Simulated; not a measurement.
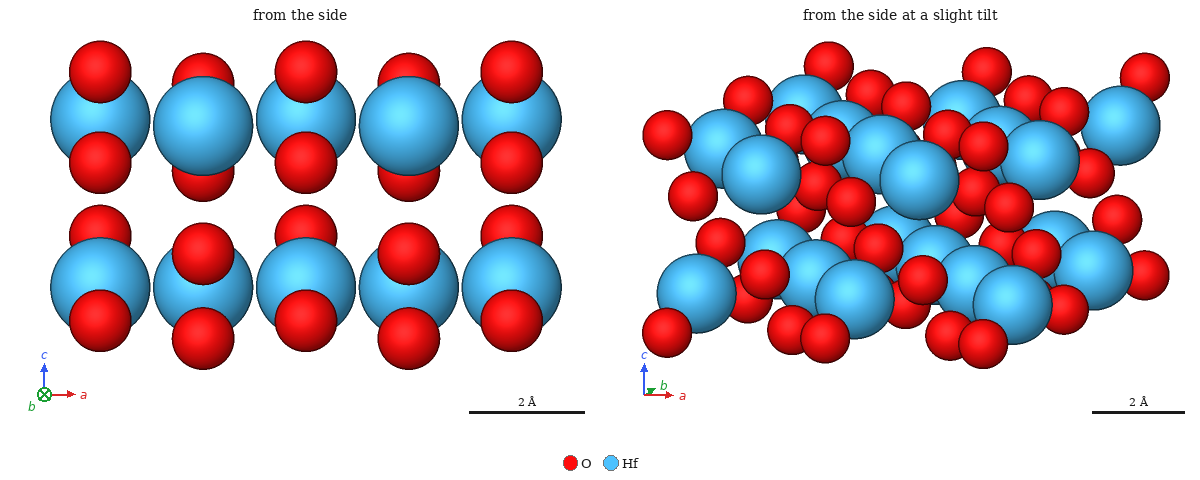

A spheres-only picture of a periodic slab, seen from the side and from the side at a slight tilt. The surface normal points up in side views; the vacuum is left out. 1×2 cells are drawn in the plane, with atoms at the edges repeated.

The cell holds 8 Hf, 16 O. The slab was cut from bulk HfO2 (P4_2/nmc).

### What is the thickness of the slab?

About 4.7 Å from the lowest to the highest atom.

### Which lattice plane is parallel to the surface?

(1 0 1).

Theory: DFT PBE+D3(BJ), scalar-relativistic, plane waves, PAW. Numerical settings: plane waves up to 420 eV, 2×3×1 k-points, Gaussian smearing of 0.05 eV, no spin polarisation.

### Where are the valence and conduction edges, measured from the vacuum above the top face?

The valence edge lies 6.41 eV below it (ionisation potential) and the conduction edge 2.59 eV (electron affinity). These are Kohn-Sham band edges, only estimates of the true removal and addition energies, and on cut faces they can belong to dangling-bond states in place of the bulk bands.

Provenance: a structure based on an entry of the Materials Project, from which, or from its relaxed cell, a slab was cut. The atoms were relaxed in a fixed cell with DFT PBE+D3(BJ), scalar-relativistic, plane waves, PAW, but for twelve held in place.

Some atoms or directions were held in place while the rest relaxed, and force components of up to 1.7 eV/Å remain.

Time and hardware: a run of the PBE+D3(BJ) relaxation behind this (24 atoms in its input) needed 50 s of wall time on 4 threads of AMD EPYC 9R45 (Zen 5), with a peak memory of 2.6 GiB. The command was `dft run input.yaml --threads 4 --pin off --max-ram 10240MiB --backend cpu --events-out ev --progress --plain --runs-dir out`. The host was shared, so the time is rough. The program was a development build.
